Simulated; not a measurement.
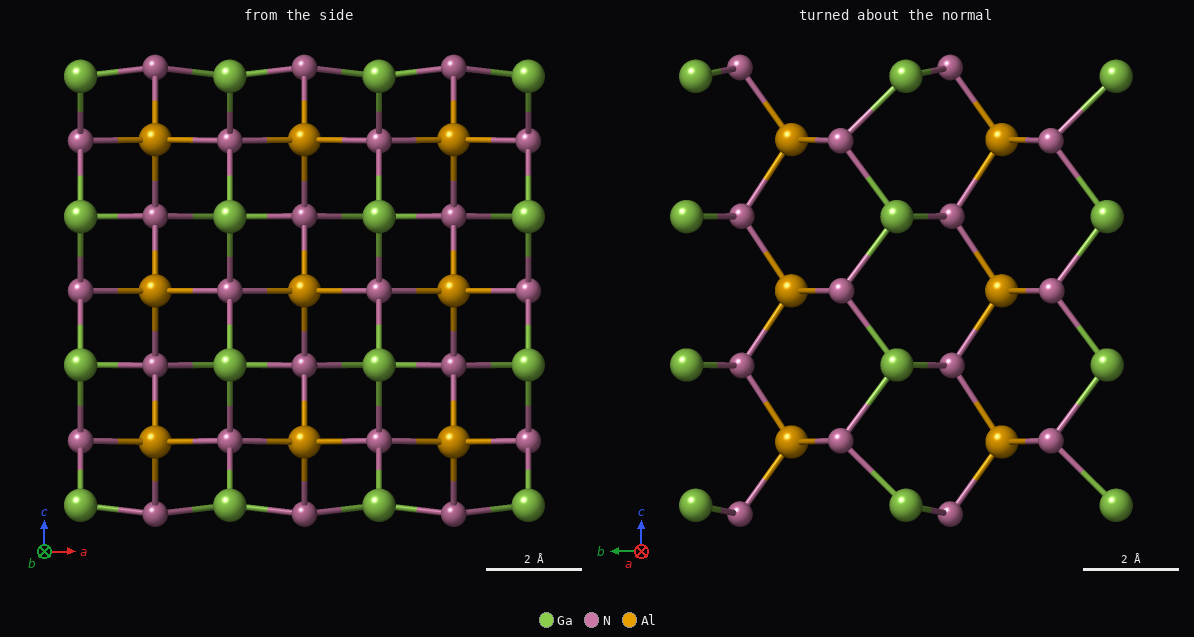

A ball-and-stick picture of a periodic slab, seen from the side and turned about the normal. The surface normal points up in side views; the vacuum is left out. 3×2 cells are drawn in the plane, with atoms at the edges repeated.

The cell holds 3 Al, 4 Ga, 7 N. The slab was cut from bulk AlGaN2 (P-4m2).

What do the upper and lower surfaces expose?

The top face ends in Ga and N, the bottom face in Ga and N. The two faces are alike.

How thick is it?

About 9 Å from the lowest to the highest atom.

How are the atomic planes stacked?

Seven planes: GaN / AlN / GaN / AlN / GaN / AlN / GaN.

Which crystal face is exposed?

(1 0 0).

The initial geometry was a structure listed in the Materials Project, from which, or from its relaxed cell, a slab was cut. The atoms were relaxed in a fixed cell with the program, DFT PBE, scalar-relativistic, plane waves, PAW.

Timing: the PBE relaxation behind this (14 atoms in its input) needed 6.3 min of wall time on one thread of Intel Xeon at 2.7 GHz, with a peak memory of 0.71 GiB. The host was shared, and the program was a development build.
